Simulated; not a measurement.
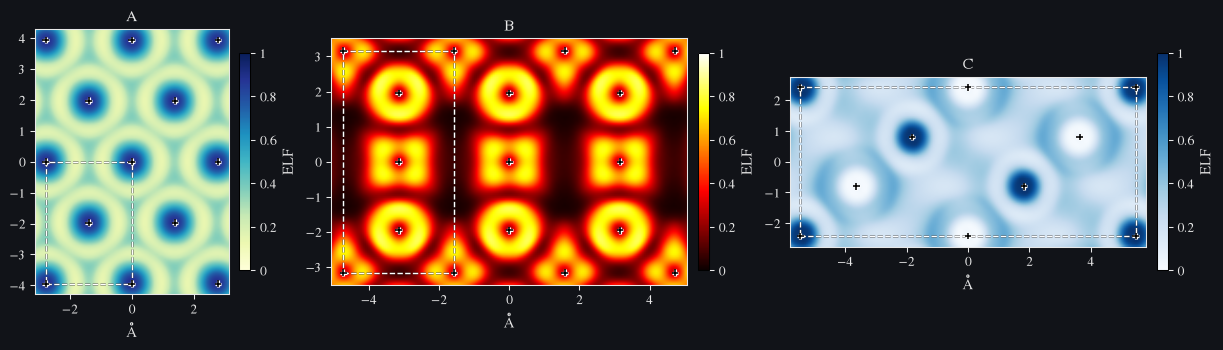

The electron localisation function of 3 systems, each on a plane through atoms (crosses mark nuclei in the plane).

These are results of DFT PBEsol, scalar-relativistic, plane waves, PAW, not measurements.

System 1: IrO$_{2}$, the (110) plane of the conventional cell. Space group P4₂/mnm; computed without spin polarisation.

```
Ir O
1.0
     0.00000    4.47149    0.00000
     0.00000    0.00000    4.47149
     3.15357    0.00000    0.00000
Ir O
2 4
Direct
  0.00000 0.00000 0.00000
  0.50000 0.50000 0.50000
  0.30878 0.30878 0.00000
  0.80878 0.19122 0.50000
  0.69122 0.69122 0.00000
  0.19122 0.80878 0.50000
```

System 2: Fe, the (011) plane of the conventional cell. Space group Im-3m; spin-polarised.

```
Fe
1.0
     2.78581    0.00000    0.00000
     0.00000    2.78581    0.00000
     0.00000    0.00000    2.78579
Fe
2
Cartesian
  0.0000 0.0000 0.0000
  1.3929 1.3929 1.3929
```

System 3: CoGe, the (110) plane of the conventional cell. Space group R-3m; started from the CuPt (L1_1) prototype, which need not be the ambient phase; spin-polarised.

```
CELL_PARAMETERS angstrom
1.97369 -1.97369 0.00000
0.00000 1.97369 -1.97369
6.29920 6.29920 6.29920
ATOMIC_POSITIONS crystal
Co 0.00000 0.00000 0.00000
Co 0.66667 0.33333 0.33333
Co 0.33333 0.66667 0.66667
Ge 0.33333 0.66667 0.16667
Ge 0.00000 0.00000 0.50000
Ge 0.66667 0.33333 0.83333
```

> Match each panel to its system.

Panel A is system 2, Fe: the plane holds Fe. Fe–Fe (2.41 Å): the ELF is about 0.25 at the midpoint (no shared electron pair shows on this line). Panel B is system 1, IrO$_{2}$: the plane holds Ir and O. Ir–O (1.95 Å): the ELF peaks at about 0.85 in the valence shell of O, 0.6 Å from its nucleus, and is about 0.20 at the midpoint (no shared electron pair shows on this line). Panel C is system 3, CoGe: the plane holds Co and Ge. Co–Ge (2.43 Å): the ELF is about 0.40 at the midpoint.

Wall time of the runs: PBEsol single point (2 runs, 2 to 6 atoms), 2.3 to 34 s each on 1 to 2 threads; PBEsol cell relaxation, 38 s on one thread. They ran on AMD EPYC 9R45 (Zen 5) or Intel Xeon 6975P-C (Granite Rapids). Launch command of the longest: `dft run input.yaml --threads 1 --pin off --max-ram 2560MiB --backend cpu --events-out ev --progress --plain --runs-dir out`. This isn't a like-for-like benchmark. The hosts were shared, so the times are rough. The program was a development build.
